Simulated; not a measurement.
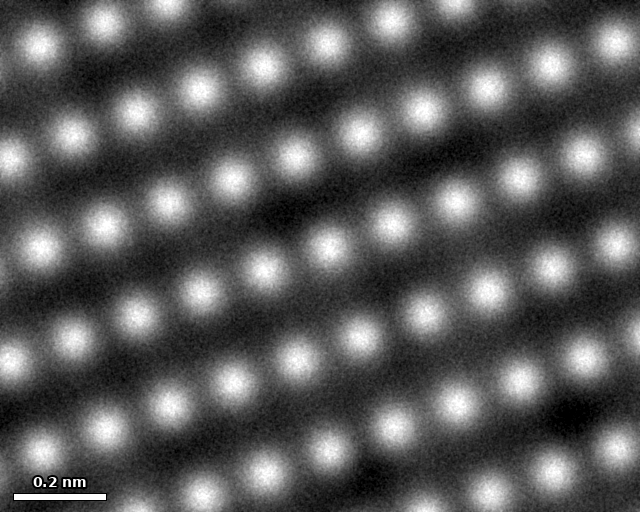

An image along [110] of one of the structures below (computed or model cells, partly hypothetical, each in its standard cell). Simulated as the projected potential of neutral atoms (B = 0.3 Å²) blurred by a 0.56 Å probe, the thin-sample limit of integrated differential phase contrast. The display is stretched by a gamma of 0.8; percentages refer to the linear signal. Shot noise and the speckle of an amorphous layer were added.

A. Cr
Space group P6_3/mmc (No. 194). a = 2.875 Å, b = 2.875 Å, c = 7.949 Å, α = 90.00°, β = 90.00°, γ = 120.00°
| atom | site | symmetry | x | y | z |
| --- | --- | --- | --- | --- | --- |
| Cr | 2a | -3m. | 0.0000 | 0.0000 | 0.0000 |
| Cr | 2c | -6m2 | 0.3333 | 0.6667 | 0.2500 |

B. Cr
Space group Fddd:1 (No. 70). a = 2.389 Å, b = 4.898 Å, c = 8.047 Å, α = 90.00°, β = 90.00°, γ = 90.00°
```
atom  site  symmetry       x       y       z
  Cr    8b       222  0.7500  0.7500  0.7500
```

C. Cr
Space group Im-3m (No. 229). a = 2.964 Å, b = 2.964 Å, c = 2.964 Å, α = 90.00°, β = 90.00°, γ = 90.00°
```csv
atom,site,symmetry,x,y,z
Cr,2a,m-3m,0.0000,0.0000,0.0000
```

D. La
Space group Fd-3m:1 (No. 227). a = 6.687 Å, b = 6.687 Å, c = 6.687 Å, α = 90.00°, β = 90.00°, γ = 90.00°
```csv
atom,site,symmetry,x,y,z
La,8b,-43m,0.2500,0.2500,0.7500
```

Which structure was imaged?

C, Cr. Along [110] the projected cells are A 2.49 × 7.95 Å, 90°; B 2.15 × 4.16 Å, 105°; C 1.48 × 2.10 Å, 90°; D 4.09 × 4.09 Å, 109°. The image repeats as C does.

Structure C: coordinates from a relaxation with DFT, r2SCAN, plane waves (500 eV) with PAW, scalar-relativistic.

Time and hardware: 4 timed runs behind this (inputs of 2 to 4 atoms) needed 39 s to 3.6 min of wall time each, on one thread of Intel Xeon Platinum 8259CL (Skylake/Cascade Lake), where recorded. Among them: r2SCAN relaxation, 53 s. Launch command of the longest: `dft run input.yaml --threads 1 --pin off --max-ram 3584MiB --backend cpu --events-out ev --progress --plain --runs-dir out`. Some hosts were shared, and the program was a development build.
